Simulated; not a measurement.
Start from this file.

```yaml
crystal:
  lattice:
    - [3.89970, -0.01677, -0.02875]
    - [-0.01677, 3.90883, -0.00240]
    - [-0.02875, -0.00240, 3.84722]
  atoms:
    - { symbol: Rh, position: [0.00000, 0.00000, 0.00000] }
    - { symbol: Rh, position: [0.50000, 0.50000, 0.00000] }
    - { symbol: Rh, position: [0.50000, 0.00000, 0.50000] }
    - { symbol: Rh, position: [0.00000, 0.50000, 0.50000] }
```

Question: Give a crystallographic description of this input.

Answer: The element is rhodium. Strictly the space group is P-1 (No. 2, within 0.01 Å). It is a distorted form of a face-centred cubic structure, space group Fm-3m (No. 225) within 0.25 Å: face-centred cubic (Cu type). The cell holds four atoms. Around each Rh lie twelve Rh in a cuboctahedral arrangement at 2.72 to 2.77 Å. The bonds build a three-dimensional framework.

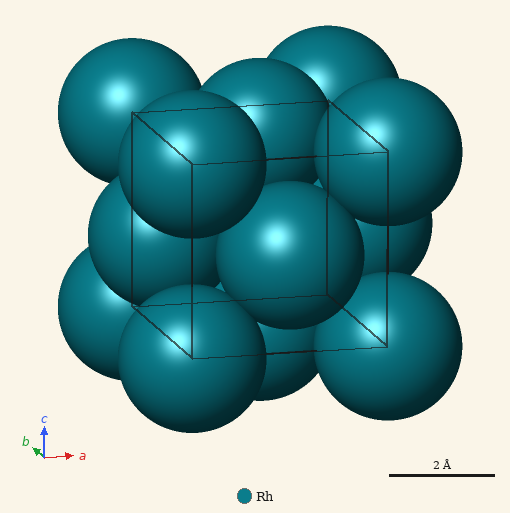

This space-filling model is shown slightly off an axis. The parallelepiped is the drawn cell (a repeat of the simulation cell).

It goes back to a structure as deposited in the Crystallography Open Database. The cell was then strained or its atoms displaced on purpose. The program was used for an electronic-structure calculation on it.

At this level of theory the cell isn't at rest (stretched, at -10 GPa), so its distances can differ from those at equilibrium, the more so the softer the solid.

Cost: the PBE single point behind this took 48 s of wall time on one thread (processor not recorded). Command: `dft run input.yaml --threads 1 --pin off --max-ram 1331MiB --backend cpu --events-out ev --progress --plain --runs-dir out`. The program was a development build.
